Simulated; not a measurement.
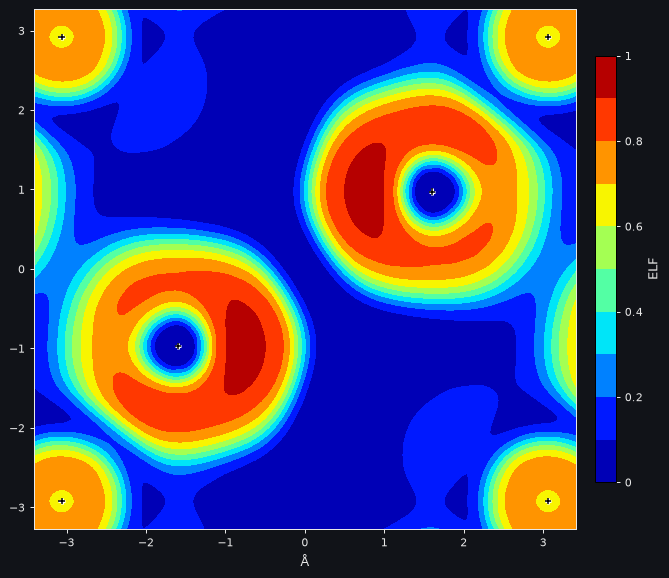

The ELF on a plane through atoms (crosses mark nuclei in the plane).

All numbers below come from DFT, PBE, PAW with the program's default frozen-core files, scalar-relativistic.

Candidates:
A. VS$_{2}$, a = 3.38 Å, b = 3.38 Å, c = 6.12 Å, α = 90.00°, β = 90.00°, γ = 120.00°. Space group P-3m1; a cell that goes back to a database of computed crystals (as listed there, or changed since), not necessarily the ambient phase; not relaxed (largest force 0.9 eV/Å); computed pressure about −8 GPa in this cell; spin-polarised.
B. EuSe, a = 5.34 Å, b = 5.34 Å, c = 3.78 Å, α = 90.00°, β = 90.00°, γ = 90.00°. Space group Pm-3m; a cell that goes back to a database of computed crystals (as listed there, or changed since), not necessarily the ambient phase; no Hubbard U on the f states and no spin–orbit coupling; spin-polarised.
C. GdSe, a = 4.08 Å, b = 4.08 Å, c = 5.77 Å, α = 90.00°, β = 90.00°, γ = 90.00°. Space group Fm-3m; computed pressure about 3 GPa in this cell; spin-polarised.

Which system is this?

Candidate A: VS$_{2}$ on the (110) plane of the conventional cell, which holds V and S. V–S (2.44 Å): the ELF peaks at about 0.85 in the valence shell of S, 0.8 Å from its nucleus, and is about 0.50 at the midpoint.

Run times: 3 timed runs behind this (inputs of 3 to 4 atoms) needed 8 s to 2.5 min of wall time each, on 2 threads of Arm Neoverse V1 or Arm Neoverse V2. Launch command: `dft run input.yaml --threads 2 --pin off --max-ram 6144MiB --backend cpu --events-out ev --progress --plain --runs-dir out`. The hosts were shared, so the times are rough. The program was a development build.
